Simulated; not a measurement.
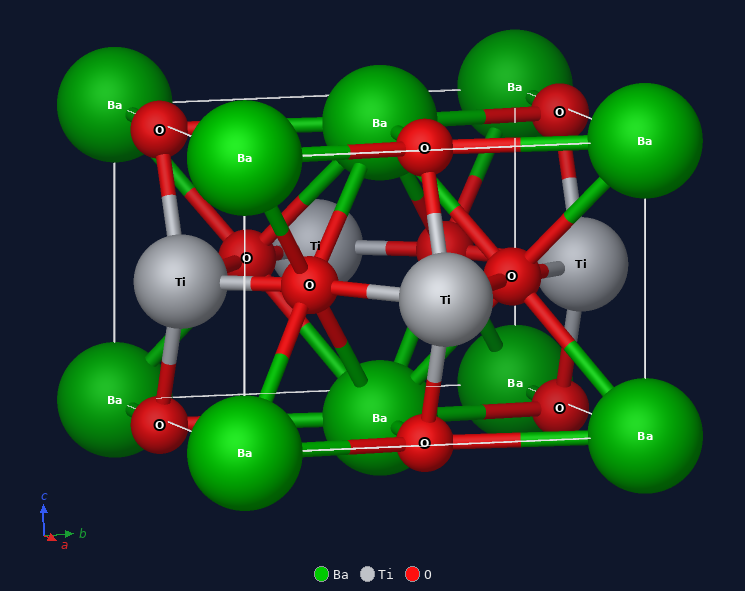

Ball-and-stick model, viewed slightly off an axis. The conventional unit cell is outlined; an atom on or near a face, edge or corner is repeated at each equivalent position.

Cell: a = 5.68 Å, b = 5.67 Å, c = 4.01 Å, α = 90.00°, β = 90.11°, γ = 90.00°.

Connected in the drawing: Ba–O up to 3.52 Å, O–Ti up to 2.42 Å (cut-off distances).

**Determine the stoichiometry.**

BaTiO₃. The cell holds 2 Ba, 2 Ti, 6 O, counting shared atoms by their share.

**What lattice type does the structure have?**

Base-centred monoclinic.

**What is the Hermann-Mauguin symbol of the space group?**

Cm (No. 8), with Ba on 2a, Ti on 2a, O on 2a and O on 4b.

**Does the bonding give isolated units, chains, sheets or a framework?**

The bonds build a three-dimensional framework.

Its origin is a structure as deposited in the Crystallography Open Database. The cell was then strained or its atoms displaced on purpose. It was run through an electronic-structure code as a DFT input.

At this level of theory the cell isn't at rest (compressed, at 10 GPa and force components up to 8.1 eV/Å), so its distances can differ from those at equilibrium, the more so the softer the solid.

Timing: the r2SCAN+U single point behind this (5 atoms in its input) took 17 s on 2 threads of Intel Xeon Platinum 8488C (Sapphire Rapids), with a peak memory of 0.63 GiB. The command was `dft run input.yaml --threads 2 --pin off --max-ram 5120MiB --backend cpu --events-out ev --progress --plain --runs-dir out`. The host was shared with other jobs. The program was a development build.
